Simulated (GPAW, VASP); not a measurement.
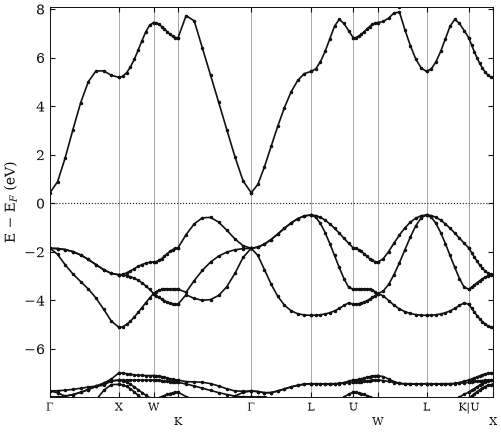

Band structure. Energies are counted from the Fermi level.

Which of these calculations gave it?
A. fcc Hf, space group Fm-3m, 1 atom in the primitive cell (cubic a = 4.440 Å); PBE
B. rocksalt CdO, space group Fm-3m (No. 225), 2 atoms in the primitive cell (cubic a = 4.690 Å); HSE06
C. fluorite-type AuIn2, space group Fm-3m (No. 225), 3 atoms in the primitive cell (cubic a = 6.502 Å); LDA

B. The material is gapped. The gap along this path is 0.91 eV and indirect, from the valence-band top at L to the conduction-band bottom at Γ; the smallest direct gap is 2.29 eV, at Γ. Two bands meet at the valence-band top at L: it is doubly degenerate (spin aside). The top valence band spans 2.5 eV and the lowest conduction band 7.4 eV. A face-centred cubic lattice: the path Γ–X–W–K–Γ–L–U–W–L–K|U–X runs through the special points of its Brillouin zone.

VASP; HSE06, VASP PAW PBE potentials, release 64 (Cd, O), no spin polarisation, no spin-orbit coupling, 7×7×7 k mesh, 520 eV cutoff.

The PAW data sets were made with another functional. The k mesh is thin for exact exchange. The cell is at 3 GPa in this functional. The cell was derived from a database entry in an earlier step, so it needn't be the measured one.

Wall times: LDA band structure in GPAW (3 atoms), 2.1 min on one thread. Between them, the runs used one thread of various Arm Neoverse and Intel Xeon processors. Each time covers all that its run computed. The hosts were shared with other jobs, which can slow a run.
